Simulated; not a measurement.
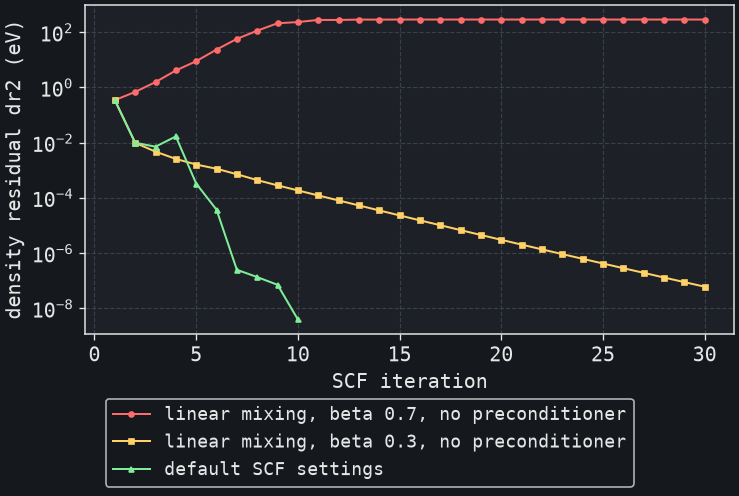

Convergence of one system under several settings.
The run: Fe (Fm-3m, 1 atom in the cell), by DFT, PBE+U, PAW, plane waves, scalar-relativistic; cutoff 420 eV, 11×11×11 k-mesh, Gaussian smearing of 0.1 eV, collinear spins, U = 5.3 eV on Fe d.

Question: Which runs converged, and in how many iterations?

Answer: “default SCF settings” converged in 10 iterations. “linear mixing, beta 0.7, no preconditioner” stopped unconverged after 30 (the residual grew by about 3 orders of magnitude and ended in a two-step oscillation of the energy, not drawn). “linear mixing, beta 0.3, no preconditioner” stopped unconverged after 30 (slow but unfinished convergence, held open by the on-site residual, which isn't drawn).

Cost: 3 timed runs behind this (2 unconverged or failed) lasted 2.2 to 6.3 s of wall time each, on 2 threads (processor not recorded). The program was a development build.
